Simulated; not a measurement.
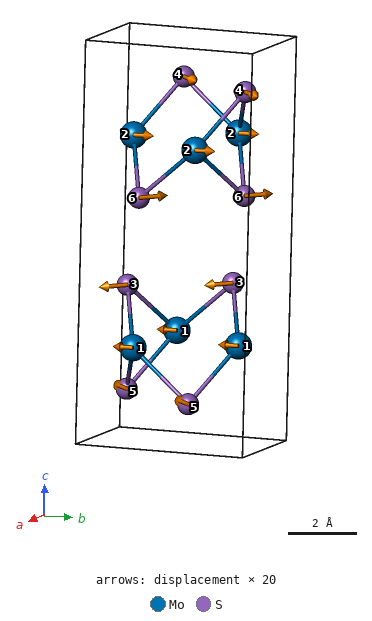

This is a relaxation of a crystal of MoS$_{2}$ (set up in P-1). The starting structure is drawn; orange arrows show the displacements, 20 times their true length.

A ball-and-stick model of the conventional cell (2 times the calculation's cell), seen slightly off an axis. Lengths and directions refer to the drawn axes.

Case: shear of c along a, cell held, atoms relaxed: +6.0 %.

All numbers below come from DFT PBE+D3(BJ), scalar-relativistic, plane waves, PAW.

The input:
```yaml
crystal:
  lattice:
    - [3.1492859261, 0.0, 0.0]
    - [-1.5746429631, 2.7273616158, 0.0]
    - [0.7256331738, 0.0, 12.0938862292]
  atoms:
    - { symbol: Mo, position: [0.6710113125, 0.3417211501, 0.2500415638] }
    - { symbol: Mo, position: [0.3289886875, 0.6582788499, 0.7499584362] }
    - { symbol: S, position: [0.3188268061, 0.6751238436, 0.3794706503] }
    - { symbol: S, position: [0.643400062, 0.3248843795, 0.879388348] }
    - { symbol: S, position: [0.356599938, 0.6751156205, 0.120611652] }
    - { symbol: S, position: [0.6811731939, 0.3248761564, 0.6205293497] }
basis:
  ecutwfc: 420
kpoints:
  mp_grid: { grid: [12, 12, 4] }
hamiltonian:
  xc: pbe
  dispersion: d3bj
scf:
  occupations: { method: gaussian, width: 0.02 }
output:
  forces: true
  stress: true
  eigenvalues: true
relax:
  adjacent_minimum: "off"
  f_tol: 0.008
  max_steps: 40
```

Launched with:
```bash
dft run input.yaml --threads 1 --pin off --max-ram 2560MiB --backend cpu --events-out ev --progress --plain --runs-dir out
```

> Which element moves most?

Sulfur: up to 0.046 Å, against 0.033 Å for molybdenum.

> What happened in the run?

The largest moves, 0.046 Å, are those of S3, S4, S5 and S6. S6 goes along [−3 2 0]. By element the largest moves are S 0.046 Å, Mo 0.033 Å. The cell stays as it was. Near-neighbour distances that change, for instance: Mo1–S3 2.422 → 2.402 Å, Mo1–S3 (another image) 2.377 → 2.396 Å. The space group, which depends on the tolerance, stays C2/c (No. 15). The energy falls by 17.6 meV per cell of the calculation in 2 accepted moves (3 points after the start). The largest force component goes from 0.28 to 0.0016 eV/Å. The line search rejected the trial step at point 2 of the run, counted from 0.

A run of the PBE+D3(BJ) relaxation behind this (6 atoms in its input) needed 2.2 min of wall time on one thread of Intel Xeon Platinum 8488C (Sapphire Rapids), with a peak memory of 0.92 GiB. The host was shared, and the program was a development build.
